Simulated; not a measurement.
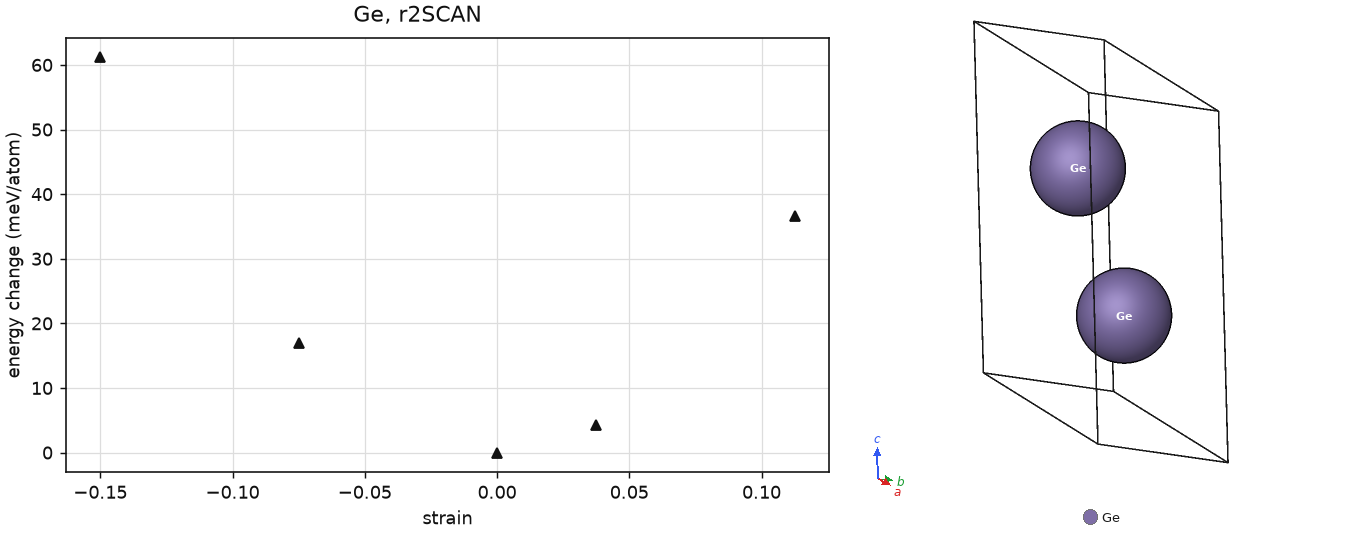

The picture above shows the energy change against strain for Ge, space group Imma (No. 74). The cell is drawn beside the plot.

Structure:
```
CELL_PARAMETERS angstrom
-2.49590 2.65086 1.43695
2.49590 -2.65086 1.43695
2.49590 2.65086 -1.43695
ATOMIC_POSITIONS crystal
Ge 0.18594 0.93594 0.25000
Ge 0.81406 0.06406 0.75000
```

How it was computed, with an electronic-structure code: homogeneous strain of a crystal along one Voigt pattern with engineering shear, fractional coordinates fixed, by plane-wave density functional theory with PAW datasets, free energies less that of the undisturbed cell, pressure positive in compression; scalar-relativistic. Level: r2SCAN, no spin polarisation.

- wave cutoff: 500 eV
- k mesh: 20×20×20
- occupations: Gaussian
- smearing width: 0.15 eV
- k shift: (0, 0, 0) (mesh steps)
- start: as given
- strain pattern: (0, 0, 0, 1, 0, 0) (xx yy zz yz xz xy with engineering shear)

From this curve and the settings, what does the calculation give for the tensile stress summed over the strain pattern and pressure at the same points?

The tensile stress summed over the strain pattern rises from −5.9 GPa at strain −0.1500 to 5.1 GPa at 0.1125, and changes sign near 0.000. The pressure goes from −0.247 GPa at strain −0.1500 to −0.730 GPa at 0.1125, not monotonically, with a low of −1.390 GPa at 0.0000.

```
 strain  tensile stress summed over the strain pattern (GPa)  pressure (GPa)
-0.1500                                                 -5.9          -0.247
-0.0750                                                 -3.7          -1.094
 0.0000                                                  0.0          -1.390
 0.0375                                                  2.0          -1.316
 0.1125                                                  5.1          -0.730
```

Keep in mind: reference crystal is not relaxed.

Cost: 5 of the runs behind this (r2SCAN single point; inputs of 2 atoms) took 2.7 to 5.8 min of wall time each (median 4.4 min), on one thread of Intel Xeon at 2.5 GHz (Skylake/Cascade Lake). Launch command: `dft run input.yaml --threads 1 --pin off --max-ram 2560MiB --backend cpu --events-out ev --progress --plain --runs-dir out`. The hosts were shared with other jobs. The program was a development build.
